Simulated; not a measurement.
# Single-point calculation, with input and output: GaN (part 2 of 2)

GaN (slab, 36 atoms in the cell); DFT PBEsol, scalar-relativistic, plane waves, PAW, no spin polarisation; cutoff 420 eV, 8×3×1 k-mesh, Gaussian smearing of 0.05 eV. The structure derives from an entry of the Crystallography Open Database. It belongs to a series of runs on one base structure; here: (2 0 1) slab cut from the bulk.

**Output, continued**
```
--- Forces (eV/Å), atoms counted from 1 ---
  atom   1  Ga     0.00000043    -1.89258769     2.03810584
  atom   2  Ga    -0.00057151     0.57111216    -1.20995260
  atom   3  N      0.00001913     0.92414327     0.20307300
  atom   4  N      0.00022291    -0.09118720    -0.98601045
  atom   5  Ga    -0.00010588    -0.05899065     1.07196398
  atom   6  Ga    -0.00001265     0.92127301    -1.60076245
  atom   7  N      0.00060323     0.43689984     0.15999844
  atom   8  N     -0.00038770    -0.34107278    -1.13275216
  atom   9  Ga     0.00002301    -0.58592954     0.64345346
  atom  10  Ga    -0.00005707     0.01369470     0.45713084
  atom  11  N      0.00003093     0.07766981     0.26846854
  atom  12  N     -0.00004518     0.13448194    -0.63616840
  atom  13  Ga     0.00010405    -0.08223810     0.85966069
  atom  14  Ga     0.00001901     0.23357187     0.21471043
  atom  15  N      0.00011455     0.09596129    -0.37667995
  atom  16  N     -0.00025397    -0.15519326    -0.68181987
  atom  17  Ga    -0.00005479    -0.12129406     0.59759821
  atom  18  Ga     0.00000930    -0.14480516     0.43109990
  atom  19  N      0.00008141     0.05421829    -0.41026608
  atom  20  N     -0.00009520     0.08332856    -0.62529760
  atom  21  Ga    -0.00011911     0.20592681     0.62351003
  atom  22  Ga    -0.00003281     0.01151190     0.64211867
  atom  23  N      0.00023006     0.14178618    -0.23113013
  atom  24  N      0.00015901    -0.24967461    -0.94744461
  atom  25  Ga     0.00003355    -0.14730498     0.72890014
  atom  26  Ga    -0.00002958    -0.61885360     0.24985287
  atom  27  N      0.00030918     0.25538961    -0.83495194
  atom  28  N     -0.00017282     0.25079447    -1.02990051
  atom  29  Ga    -0.00054110     1.40492094     1.53550681
  atom  30  Ga     0.00010043    -0.76425823     1.61347083
  atom  31  N      0.00002471     0.52707054     0.72778604
  atom  32  N     -0.00004932    -0.56937925    -1.46450097
  atom  33  Ga     0.00040592    -0.14415641     2.07705420
  atom  34  Ga    -0.00015755    -2.29292992    -0.85103413
  atom  35  N      0.00029467     0.56632912    -1.03361995
  atom  36  N     -0.00010047     1.34972823    -1.09115991
  max |Σ_I F_I| component: 4.29e-5 eV/Å
--- Stress (GPa, compression-positive) ---
       -0.815255      -0.000469       0.000536
       -0.000469      -1.801655       0.011408
        0.000536       0.011408      -0.108419
  P = ⅓ Tr σ = -0.9084 GPa (-9.084 kbar)
--- Band table (eV; the first three rows and the last of 13) ---
  k-point 0: bands = ["-15.5542", "-15.3241", "-15.1556", "-14.9864", "-14.7998", "-14.6677", "-14.4823", "-14.4757", "-14.3208", "-14.2015", "-14.0568", "-14.0101", "-13.9456", "-13.9230", "-13.8940", "-13.8283", "-13.7804", "-13.7638", "-13.6800", "-13.6249", "-13.5740", "-13.5590", "-13.5219", "-13.4729", "-13.1708", "-13.1435", "-13.1221", "-13.1131", "-13.0917", "-13.0566", "-13.0275", "-13.0059", "-12.9876", "-12.9829", "-12.9546", "-12.9308", "-12.8995", "-12.8736", "-12.8703", "-12.8696",
      "-12.8576", "-12.8401", "-12.8280", "-12.7923", "-12.6516", "-12.6467", "-12.6384", "-12.6079", "-12.6049", "-12.5791", "-12.5541", "-12.5428", "-12.4932", "-12.4923", "-12.4922", "-12.4765", "-12.4699", "-12.4374", "-12.4349", "-12.4240", "-12.4195", "-12.3884", "-12.3704", "-12.3569", "-12.3501", "-12.3289", "-12.3014", "-12.2927", "-12.2857", "-12.2764", "-12.2442", "-12.2012", "-12.1883", "-12.1779", "-12.1399", "-12.1189", "-12.0823", "-12.0550", "-12.0197", "-12.0107",
      "-11.9764", "-11.9627", "-11.9532", "-11.8556", "-11.8101", "-11.7018", "-11.6547", "-11.5268", "-11.4504", "-11.3681", "-11.3482", "-11.3189", "-11.2574", "-11.2493", "-11.2200", "-11.1210", "-11.1002", "-11.0726", "-11.0343", "-10.9702", "-10.9346", "-10.8816", "-10.8723", "-10.7775", "-10.4012", "-9.9636", "-9.7236", "-9.2852", "-6.4612", "-6.0554", "-5.9452", "-5.7120", "-5.3422", "-4.9385", "-4.7508", "-4.4435", "-4.4074", "-3.9601", "-3.7790", "-3.5169",
      "-3.2965", "-3.2210", "-3.0542", "-2.6438", "-2.4788", "-2.4431", "-2.1603", "-2.0663", "-2.0250", "-1.9108", "-1.5735", "-1.5306", "-1.3497", "-1.3150", "-1.0632", "-1.0012", "-0.8964", "-0.8178", "-0.7575", "-0.7044", "-0.6963", "-0.5238", "-0.4487", "-0.2904", "-0.2886", "-0.1228", "-0.0015", "0.0121", "0.1157", "0.2640", "0.3950", "0.4086", "0.5836", "0.6052", "0.6608", "0.7580", "1.2880", "1.4573", "1.4880", "1.5101",
      "1.7922", "1.8120", "1.8888", "1.9134", "2.8483", "3.0520", "3.8550", "4.4641", "4.6451", "4.9003", "5.0851", "5.2315", "5.3528", "5.5081", "5.6408", "5.8859", "5.9752", "6.0271", "6.1283", "6.3538", "6.6474", "6.7118", "6.8145", "6.8919", "7.1611", "7.3187", "7.5379", "7.6628", "7.7715", "7.8717", "7.9861", "8.0739", "8.2405", "8.3318", "8.5045", "8.5858", "8.6798", "8.7516"]
  k-point 1: bands = ["-15.5145", "-15.3781", "-15.1464", "-14.9538", "-14.8622", "-14.6444", "-14.4840", "-14.4437", "-14.3712", "-14.1754", "-14.0570", "-14.0100", "-13.9456", "-13.9285", "-13.8944", "-13.8285", "-13.7812", "-13.7638", "-13.6800", "-13.6231", "-13.5781", "-13.5555", "-13.5223", "-13.4729", "-13.1708", "-13.1448", "-13.1252", "-13.1134", "-13.0910", "-13.0582", "-13.0280", "-13.0085", "-12.9839", "-12.9807", "-12.9573", "-12.9321", "-12.9089", "-12.8932", "-12.8742", "-12.8699",
      "-12.8578", "-12.8276", "-12.8256", "-12.7740", "-12.6540", "-12.6509", "-12.6376", "-12.6351", "-12.6062", "-12.5822", "-12.5512", "-12.5387", "-12.4978", "-12.4927", "-12.4756", "-12.4723", "-12.4694", "-12.4454", "-12.4350", "-12.4177", "-12.4034", "-12.3823", "-12.3733", "-12.3589", "-12.3415", "-12.3160", "-12.3009", "-12.2928", "-12.2803", "-12.2764", "-12.1999", "-12.1881", "-12.1783", "-12.1688", "-12.1388", "-12.1367", "-12.0948", "-12.0616", "-12.0214", "-11.9977",
      "-11.9721", "-11.9523", "-11.8660", "-11.8245", "-11.8101", "-11.7199", "-11.6721", "-11.5981", "-11.4543", "-11.4102", "-11.3682", "-11.3210", "-11.2497", "-11.2492", "-11.2200", "-11.1256", "-11.0970", "-11.0732", "-11.0338", "-11.0176", "-10.9514", "-10.9152", "-10.8723", "-10.6584", "-10.4745", "-10.0461", "-9.6605", "-9.3173", "-6.1158", "-5.9580", "-5.8302", "-5.6492", "-5.3074", "-5.1953", "-4.9350", "-4.4826", "-4.3995", "-4.2550", "-4.0767", "-3.6679",
      "-3.3735", "-3.0715", "-2.9804", "-2.7123", "-2.5054", "-2.1614", "-2.1503", "-2.0061", "-1.7304", "-1.5171", "-1.4527", "-1.4398", "-1.3083", "-1.2743", "-1.1801", "-1.1088", "-1.0301", "-0.9255", "-0.8110", "-0.6694", "-0.6672", "-0.5186", "-0.4112", "-0.3165", "-0.3144", "-0.1690", "-0.0986", "-0.0042", "0.0697", "0.1610", "0.3696", "0.3881", "0.5924", "0.6304", "0.6985", "0.7394", "1.0908", "1.4819", "1.5361", "1.5728",
      "1.7054", "1.7720", "1.8507", "1.9610", "2.8511", "3.2513", "4.0019", "4.5067", "4.5532", "4.8842", "5.0933", "5.2488", "5.4344", "5.5781", "5.6398", "5.8625", "5.9417", "6.0607", "6.1818", "6.2759", "6.5052", "6.6244", "6.8072", "6.9636", "7.1434", "7.3026", "7.3916", "7.5467", "7.6536", "7.9357", "8.0629", "8.1716", "8.2085", "8.3872", "8.5335", "8.5528", "8.7050", "8.8081"]
  k-point 2: bands = ["-15.4755", "-15.2848", "-15.1201", "-14.9260", "-14.7574", "-14.6228", "-14.4560", "-14.4209", "-14.2759", "-14.1729", "-14.0329", "-13.9972", "-13.9594", "-13.8993", "-13.8771", "-13.8096", "-13.7715", "-13.7352", "-13.6940", "-13.5861", "-13.5384", "-13.5346", "-13.5186", "-13.4589", "-13.1693", "-13.1286", "-13.1127", "-13.1067", "-13.0700", "-13.0423", "-13.0239", "-13.0054", "-12.9918", "-12.9769", "-12.9548", "-12.9326", "-12.8892", "-12.8832", "-12.8822", "-12.8714",
      "-12.8396", "-12.8137", "-12.8058", "-12.7633", "-12.6636", "-12.6351", "-12.6155", "-12.6122", "-12.5881", "-12.5560", "-12.5362", "-12.5286", "-12.5086", "-12.4978", "-12.4873", "-12.4666", "-12.4562", "-12.4440", "-12.4259", "-12.4052", "-12.3881", "-12.3716", "-12.3568", "-12.3440", "-12.3229", "-12.3126", "-12.3058", "-12.2972", "-12.2843", "-12.2646", "-12.2176", "-12.2059", "-12.1843", "-12.1757", "-12.1495", "-12.0921", "-12.0544", "-12.0388", "-12.0193", "-11.9837",
      "-11.9578", "-11.9155", "-11.8897", "-11.8392", "-11.8142", "-11.6734", "-11.6068", "-11.4743", "-11.3944", "-11.3648", "-11.2977", "-11.2737", "-11.2620", "-11.2359", "-11.1761", "-11.0993", "-11.0917", "-11.0623", "-11.0226", "-10.9292", "-10.8911", "-10.8787", "-10.8110", "-10.6770", "-10.3270", "-9.8898", "-9.6391", "-9.2314", "-6.2951", "-5.9142", "-5.8204", "-5.5825", "-5.2474", "-4.8964", "-4.7079", "-4.4528", "-4.3509", "-4.0213", "-3.8113", "-3.6089",
      "-3.3608", "-3.2295", "-2.9703", "-2.9047", "-2.7303", "-2.6043", "-2.5362", "-2.3019", "-2.1940", "-2.1201", "-2.0008", "-1.8927", "-1.7595", "-1.5708", "-1.4470", "-1.3951", "-1.3040", "-1.1842", "-1.0350", "-0.9685", "-0.8862", "-0.8341", "-0.7456", "-0.6181", "-0.5155", "-0.4758", "-0.3547", "-0.2816", "-0.2218", "-0.1147", "0.0106", "0.1565", "0.3479", "0.5092", "0.5568", "0.7337", "0.9441", "1.1334", "1.3621", "1.4990",
      "1.7122", "1.8629", "1.9269", "2.0303", "2.4780", "3.3883", "4.1931", "4.8909", "5.1827", "5.3114", "5.5393", "5.6946", "5.8262", "6.0318", "6.1444", "6.2291", "6.3900", "6.4414", "6.6471", "6.9024", "6.9785", "7.0735", "7.2257", "7.2768", "7.4334", "7.5424", "7.6403", "7.7025", "7.7900", "7.9425", "8.0357", "8.1468", "8.2527", "8.2794", "8.4720", "8.5645", "8.6407", "8.7072"]
  k-point 12: bands = ["-15.1843", "-15.1018", "-14.9465", "-14.6725", "-14.4742", "-14.4636", "-14.3336", "-14.1368", "-14.0468", "-14.0266", "-13.9502", "-13.9413", "-13.9193", "-13.8784", "-13.8294", "-13.7895", "-13.6368", "-13.6365", "-13.6116", "-13.5239", "-13.4821", "-13.3927", "-13.3230", "-13.2790", "-13.1346", "-13.0987", "-13.0721", "-13.0257", "-13.0120", "-13.0050", "-12.9960", "-12.9828", "-12.9754", "-12.9547", "-12.9322", "-12.9199", "-12.8974", "-12.8677", "-12.8392", "-12.8050",
      "-12.7576", "-12.7168", "-12.6798", "-12.6684", "-12.6156", "-12.5833", "-12.5800", "-12.5760", "-12.5570", "-12.5355", "-12.5011", "-12.4890", "-12.4464", "-12.4391", "-12.4201", "-12.4156", "-12.4080", "-12.3903", "-12.3517", "-12.3440", "-12.3245", "-12.3145", "-12.2920", "-12.2839", "-12.2644", "-12.2144", "-12.1986", "-12.1803", "-12.1660", "-12.1167", "-12.1031", "-12.0907", "-12.0634", "-12.0262", "-11.9047", "-11.8833", "-11.8570", "-11.8181", "-11.7322", "-11.7024",
      "-11.6729", "-11.6368", "-11.5336", "-11.5010", "-11.4772", "-11.3314", "-11.2710", "-11.2647", "-11.2535", "-11.1963", "-11.1657", "-11.0812", "-11.0744", "-11.0645", "-10.9902", "-10.9558", "-10.8884", "-10.8824", "-10.6720", "-10.6438", "-10.5876", "-10.5014", "-10.3578", "-10.1134", "-9.8639", "-9.4893", "-9.3088", "-9.0816", "-6.3146", "-6.1655", "-6.0100", "-5.8456", "-5.7494", "-5.6611", "-5.4880", "-5.2572", "-5.2127", "-5.0320", "-4.8045", "-4.7017",
      "-4.6512", "-4.4051", "-4.2320", "-4.1507", "-3.8173", "-3.5243", "-3.3927", "-3.2514", "-3.1415", "-2.9935", "-2.8740", "-2.7264", "-2.5301", "-2.4636", "-2.3117", "-2.1466", "-2.0796", "-1.9407", "-1.8649", "-1.6560", "-1.6045", "-1.5310", "-1.4530", "-1.3674", "-1.2695", "-1.1418", "-1.0985", "-1.0299", "-0.9093", "-0.8067", "-0.6973", "-0.5905", "-0.4909", "-0.3044", "-0.2131", "-0.0094", "0.3090", "0.8341", "1.1702", "1.5596",
      "1.6717", "1.7784", "1.8520", "2.0880", "2.4031", "2.5643", "3.8697", "4.8764", "5.2452", "5.5136", "5.6421", "5.8412", "5.9312", "6.1538", "6.2248", "6.3812", "6.4987", "6.6768", "6.8492", "6.9030", "7.0287", "7.2018", "7.4378", "7.6323", "7.7776", "7.9628", "8.1323", "8.2102", "8.2628", "8.3019", "8.4104", "8.5112", "8.5678", "8.7124", "8.8071", "8.8984", "8.9344", "9.0730"]
```

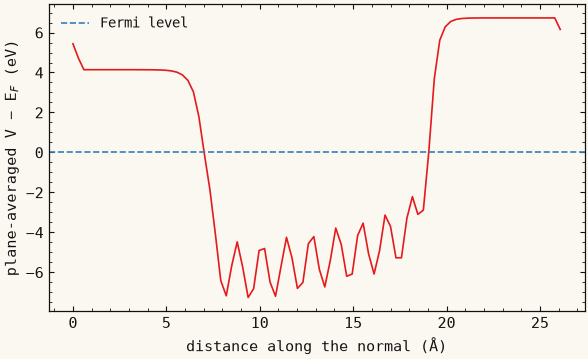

Plane average of the electrostatic potential energy of an electron across the cell, from the Fermi level. The vacuum level lies 6.73 eV above the Fermi level on the upper side and 4.14 eV on the lower.

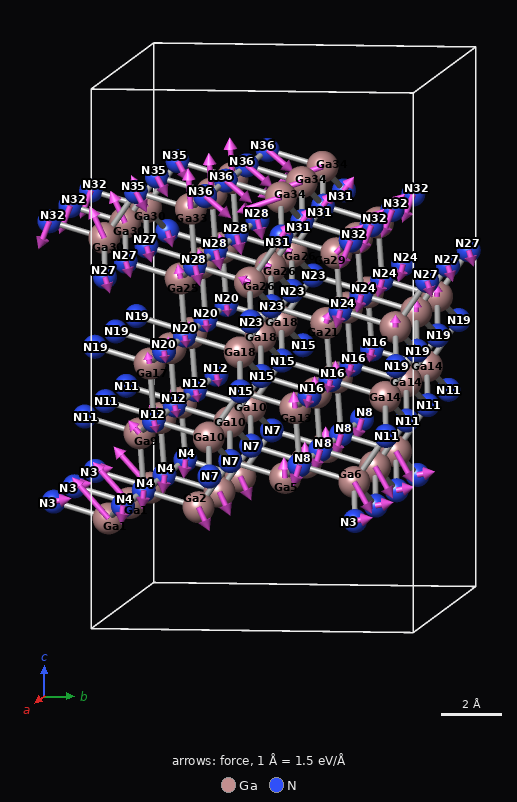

Forces on the atoms as pink arrows (ball-and-stick view of the 3 × 1 repeat of the cell, with the vacuum cut short, seen slightly off an axis; bonded neighbours outside the cell are drawn too; atoms are numbered from 1 in the order of the input). The largest act on Ga1 (2.78 eV/Å); Ga34 (2.45 eV/Å); Ga29, Ga33 (2.08 eV/Å); Ga6 (1.85 eV/Å), among others. The geometry is not a stationary point of this energy.

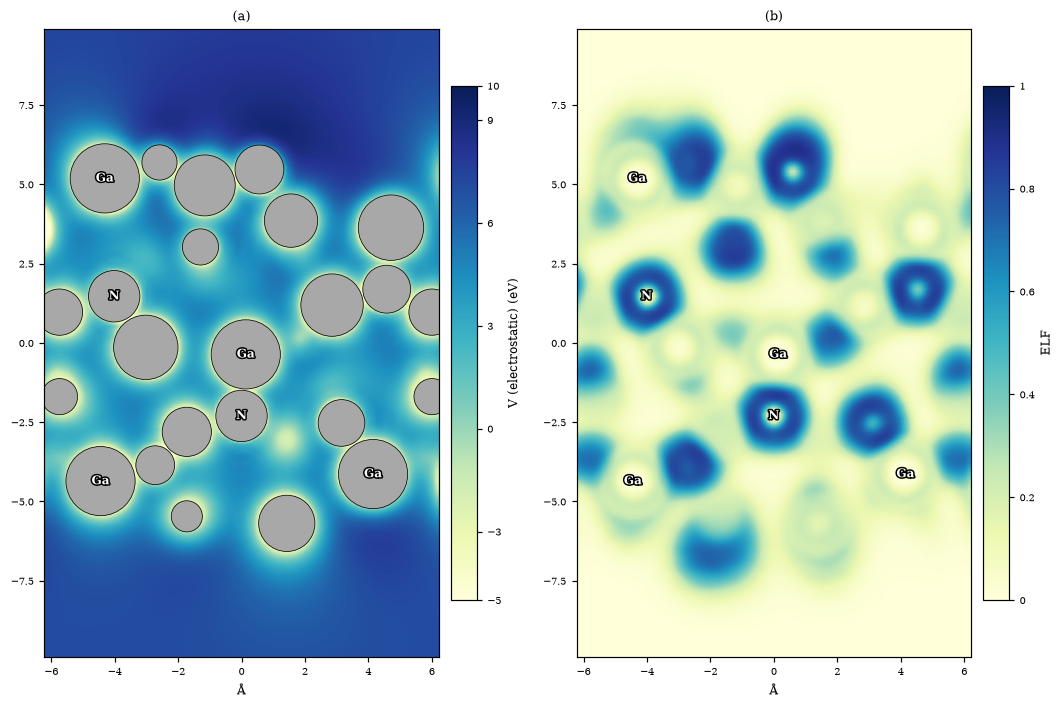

(a) electrostatic potential (local pseudopotential plus Hartree) felt by an electron; (b) electron localisation function on the (110) plane of the calculation cell, a cut from vacuum to vacuum. Grey discs, where drawn, cover atomic cores. Ga–N (1.95 Å): the ELF is about 0.45 at the midpoint. The fields are those of the smooth PAW valence density.

Timing: a run of the PBEsol single point behind this (36 atoms in its input) needed 88 s (wall time) on 4 threads of Intel Xeon 6975P-C (Granite Rapids), with a peak memory of 4.1 GiB. Command: `dft run input.yaml --threads 4 --pin off --max-ram 10240MiB --backend cpu --events-out ev --progress --plain --runs-dir out`. The host was shared with other jobs. The program was a development build.
